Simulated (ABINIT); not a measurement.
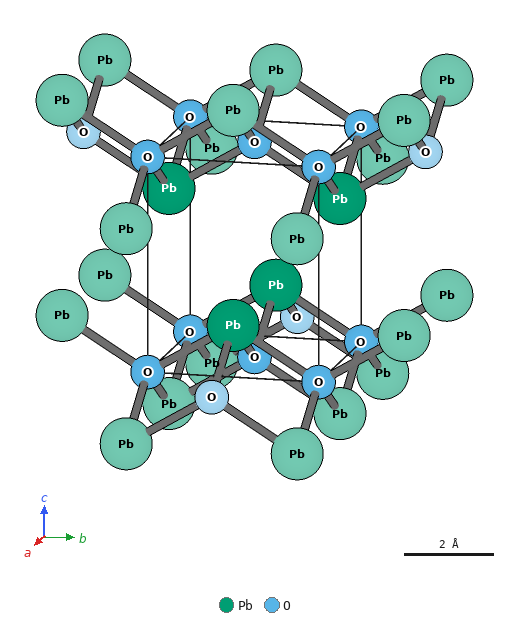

*The structure (ball-and-stick view of the cell of the calculation, seen slightly off an axis; neighbours outside the cell are drawn fainter). An atom can appear more than once, as a periodic image.*

Near neighbours in the periodic cell (some may lie outside the picture): Pb has 4 O at 2.33 Å; O has 4 Pb at 2.33 Å.

Optical-spectrum calculation of PbO (part 1 of 2)

System: PbO (4 atoms in the cell).
Method: Kohn-Sham DFT of a periodic cell, PBE, PseudoDojo NC SR PBE v0.4.1 standard, no spin polarisation (ABINIT 10.8.3).

The structure derives from an entry of the Crystallography Open Database.

**Output**
```
.Version 10.8.3 of ABINIT
 DATASET    1 : space group P4/n m m (#129); Bravais tP (primitive tetrag.)
================================================================================
 Values of the parameters that define the memory need for DATASET  1.
     intxc =       0    ionmov =       0      iscf =       7    lmnmax =       6
     lnmax =       6     mgfft =      60  mpssoang =       3    mqgrid =    3001
     natom =       4  nloc_mem =       1    nspden =       1   nspinor =       1
    nsppol =       1      nsym =      16    n1xccc =    2501    ntypat =       2
    occopt =       1   xclevel =       2
       mpw =        7027          nfft =      121500          nkpt =          40
================================================================================
================================================================================

 DATASET    2 : space group P4/n m m (#129); Bravais tP (primitive tetrag.)
================================================================================
 Values of the parameters that define the memory need for DATASET  2.
     intxc =       0    ionmov =       0      iscf =      -2    lmnmax =       6
     lnmax =       6     mgfft =      60  mpssoang =       3    mqgrid =    3001
     natom =       4  nloc_mem =       1    nspden =       1   nspinor =       1
    nsppol =       1      nsym =      16    n1xccc =    2501    ntypat =       2
    occopt =       1   xclevel =       2
       mpw =        7027          nfft =      121500          nkpt =          40
================================================================================
================================================================================

 DATASET    3 : space group P4/n m m (#129); Bravais tP (primitive tetrag.)
================================================================================
 Values of the parameters that define the memory need for DATASET  3.
     intxc =       0    ionmov =       0      iscf =       7    lmnmax =       6
     lnmax =       6     mgfft =      60  mpssoang =       3    mqgrid =    3001
     natom =       4  nloc_mem =       1    nspden =       1   nspinor =       1
    nsppol =       1      nsym =      16    n1xccc =    2501    ntypat =       2
    occopt =       1   xclevel =       2
       mpw =        7027          nfft =      121500          nkpt =          40
================================================================================
================================================================================

--------------------------------------------------------------------------------
------------- Echo of variables that govern the present computation ------------
--------------------------------------------------------------------------------
 -outvars: echo values of preprocessed input variables --------
            acell      1.0000000000E+00  1.0000000000E+00  1.0000000000E+00 Bohr
              amu      2.07200000E+02  1.59994000E+01
           diemac      6.00000000E+00
             ecut      4.20000000E+01 Hartree
           getden1          0
           getden2          1
           getden3          0
           getwfk1          0
           getwfk2          0
           getwfk3          2
             iscf1          7
             iscf2         -2
             iscf3          7
              ixc          11
           jdtset        1    2    3
         kptrlatt        8    0    0      0    8    0      0    0    8
          kptrlen      6.03200579E+01
            natom           4
            nband1         20
            nband2         30
            nband3         26
           nbdbuf1          0
           nbdbuf2          4
           nbdbuf3          0
           ndtset           3
            ngfft          45      45      60
             nkpt          40
            nstep1         80
            nstep2        120
            nstep3         80
             nsym          16
           ntypat           2
        optdriver1          0
        optdriver2          0
        optdriver3          8
           prtden1          1
           prtden2          0
           prtden3          1
        prtebands           0
           prteig           0
           prtevk1          0
           prtevk2          0
           prtevk3          1
            prtwf1          0
            prtwf2          1
            prtwf3          1
            rprim      7.5400072373E+00  0.0000000000E+00  0.0000000000E+00
                       0.0000000000E+00  7.5400072373E+00  0.0000000000E+00
                       0.0000000000E+00  0.0000000000E+00  9.4675278844E+00
           shiftk      5.00000000E-01  5.00000000E-01  5.00000000E-01
          spgroup         129
           tolvrs1     1.00000000E-12
           tolvrs2     0.00000000E+00
           tolvrs3     0.00000000E+00
           tolwfr1     0.00000000E+00
           tolwfr2     1.00000000E-12
           tolwfr3     0.00000000E+00
            typat      1  1  2  2
         wfk_task1          0
         wfk_task2          0
         wfk_task3          7
           xangst      1.9949999987E+00  0.0000000000E+00  3.8075999974E+00
                       0.0000000000E+00  1.9949999987E+00  1.2023999992E+00
                       1.9949999987E+00  1.9949999987E+00  0.0000000000E+00
                       0.0000000000E+00  0.0000000000E+00  0.0000000000E+00
            xcart      3.7700036187E+00  0.0000000000E+00  7.1953211921E+00
                       0.0000000000E+00  3.7700036187E+00  2.2722066923E+00
                       3.7700036187E+00  3.7700036187E+00  0.0000000000E+00
                       0.0000000000E+00  0.0000000000E+00  0.0000000000E+00
             xred      5.0000000000E-01  0.0000000000E+00  7.6000000000E-01
                       0.0000000000E+00  5.0000000000E-01  2.4000000000E-01
                       5.0000000000E-01  5.0000000000E-01  0.0000000000E+00
                       0.0000000000E+00  0.0000000000E+00  0.0000000000E+00
            znucl       82.00000    8.00000

================================================================================

 chkinp: Checking input parameters for consistency, jdtset=   1.

 chkinp: Checking input parameters for consistency, jdtset=   2.

 chkinp: Checking input parameters for consistency, jdtset=   3.

================================================================================
== DATASET  1 ==================================================================

--- !DatasetInfo
iteration_state: {dtset: 1, }
dimensions: {natom: 4, nkpt: 40, mband: 20, nsppol: 1, nspinor: 1, nspden: 1, mpw: 7027, }
cutoff_energies: {ecut:  42.0, pawecutdg:  -1.0, }
electrons: {nelect:   4.00000000E+01, charge:   0.00000000E+00, occopt:   1.00000000E+00, tsmear:   1.00000000E-02, }
meta: {optdriver: 0, ionmov: 0, optcell: 0, iscf: 7, paral_kgb: 0, }
...

 Exchange-correlation functional for the present dataset will be:
  GGA: Perdew-Burke-Ernzerhof functional - ixc=11
  J.P.Perdew, K.Burke, M.Ernzerhof, PRL 77, 3865 (1996)

 Real(R)+Recip(G) space primitive vectors, cartesian coordinates (Bohr,Bohr^-1):
 R(1)=  7.5400072  0.0000000  0.0000000  G(1)=  0.1326259  0.0000000  0.0000000
 R(2)=  0.0000000  7.5400072  0.0000000  G(2)=  0.0000000  0.1326259  0.0000000
 R(3)=  0.0000000  0.0000000  9.4675279  G(3)=  0.0000000  0.0000000  0.1056242
 Unit cell volume ucvol=  5.3824514E+02 bohr^3
 Angles (23,13,12)=  9.00000000E+01  9.00000000E+01  9.00000000E+01 degrees

 getcut: wavevector=  0.0000  0.0000  0.0000  ngfft=  45  45  60
         ecut(hartree)=     42.000   => boxcut(ratio)=   2.00028

--- Pseudopotential description ------------------------------------------------
- pspini: atom type   1  psp file is ./Pb.upf
  82.00000  14.00000  171031                  znucl, zion, pspdat
12 -101130 2 -1 1678                          pspcod,pspxc,lmax,lloc,mmax
     nproj     2     2     2

- pspini: atom type   2  psp file is ./O.upf
   8.00000   6.00000  171031                  znucl, zion, pspdat
12 -101130 2 -1 936                           pspcod,pspxc,lmax,lloc,mmax
     nproj     2     2     1

   4.05699627E+03                                ecore*ucvol(ha*bohr**3)
--------------------------------------------------------------------------------

================================================================================

--- !BeginCycle
iteration_state: {dtset: 1, }
solver: {iscf: 7, nstep: 80, nline: 4, wfoptalg: 0, }
tolerances: {tolvrs: 1.00E-12, }
...

     iter   Etot(hartree)      deltaE(h)  residm     vres2
 ETOT  1  -172.57837657113    -1.726E+02 2.623E-01 2.150E+02
 ETOT  2  -173.78822866476    -1.210E+00 7.230E-02 5.549E+02
 ETOT  3  -173.83049100090    -4.226E-02 3.852E-03 7.257E+01
 ETOT  4  -173.80937691393     2.111E-02 3.313E-04 2.320E+02
 ETOT  5  -173.82561077059    -1.623E-02 6.383E-04 7.406E+01
 ETOT  6  -173.83454250528    -8.932E-03 1.867E-04 8.924E+00
 ETOT  7  -173.83566405070    -1.122E-03 1.103E-05 2.253E-01
 ETOT  8  -173.83568236603    -1.832E-05 2.542E-06 4.800E-02
 ETOT  9  -173.83568922284    -6.857E-06 2.097E-07 9.015E-04
 ETOT 10  -173.83568941175    -1.889E-07 2.269E-08 2.214E-05
 ETOT 11  -173.83568942003    -8.280E-09 3.541E-09 1.585E-06
 ETOT 12  -173.83568942052    -4.898E-10 1.628E-09 6.318E-08
 ETOT 13  -173.83568942058    -6.662E-11 1.854E-10 1.302E-08
 ETOT 14  -173.83568942060    -2.021E-11 9.078E-11 1.432E-09
 ETOT 15  -173.83568942060    -1.023E-12 1.050E-11 5.049E-11
 ETOT 16  -173.83568942061    -1.677E-12 5.102E-12 1.243E-11
 ETOT 17  -173.83568942060     3.837E-12 5.998E-13 2.986E-13

 At SCF step   17       vres2   =  2.99E-13 < tolvrs=  1.00E-12 =>converged.

 Cartesian components of stress tensor (hartree/bohr^3)
  sigma(1 1)= -1.34697431E-04  sigma(3 2)=  0.00000000E+00
  sigma(2 2)= -1.34697431E-04  sigma(3 1)=  0.00000000E+00
  sigma(3 3)= -8.52806742E-05  sigma(2 1)=  0.00000000E+00

--- !ResultsGS
iteration_state: {dtset: 1, }
comment   : Summary of ground state results
lattice_vectors:
- [  7.5400072,   0.0000000,   0.0000000, ]
- [  0.0000000,   7.5400072,   0.0000000, ]
- [  0.0000000,   0.0000000,   9.4675279, ]
lattice_lengths: [   7.54001,    7.54001,    9.46753, ]
lattice_angles: [ 90.000,  90.000,  90.000, ] # degrees, (23, 13, 12)
lattice_volume:   5.3824514E+02
convergence: {deltae:  3.837E-12, res2:  2.986E-13, residm:  5.998E-13, diffor: null, }
etotal    :  -1.73835689E+02
entropy   :   0.00000000E+00
fermie    :   1.34801544E-01
cartesian_stress_tensor: # hartree/bohr^3
- [ -1.34697431E-04,   0.00000000E+00,   0.00000000E+00, ]
- [  0.00000000E+00,  -1.34697431E-04,   0.00000000E+00, ]
- [  0.00000000E+00,   0.00000000E+00,  -8.52806742E-05, ]
pressure_GPa:   3.4783E+00
xred      :
- [  5.0000E-01,   0.0000E+00,   7.6000E-01, Pb]
- [  0.0000E+00,   5.0000E-01,   2.4000E-01, Pb]
- [  5.0000E-01,   5.0000E-01,   0.0000E+00,  O]
- [  0.0000E+00,   0.0000E+00,   0.0000E+00,  O]
cartesian_forces: # hartree/bohr
- [  6.53896011E-32,  -3.92337607E-32,  -1.27086775E-03, ]
- [  6.53896011E-32,  -3.92337607E-32,   1.27086775E-03, ]
- [  6.53896011E-32,   1.17701282E-31,  -0.00000000E+00, ]
- [ -1.96168803E-31,  -3.92337607E-32,  -0.00000000E+00, ]
force_length_stats: {min:   1.34645430E-31, max:   1.27086775E-03, mean:   6.35433877E-04, }
...

 Integrated electronic density in atomic spheres:
 ------------------------------------------------
 Atom  Sphere_radius  Integrated_density
    1        2.00000         10.04325618
    2        2.00000         10.04325618
    3        2.00000          6.11680514
    4        2.00000          6.11477553
================================================================================

 ----iterations are completed or convergence reached----
```
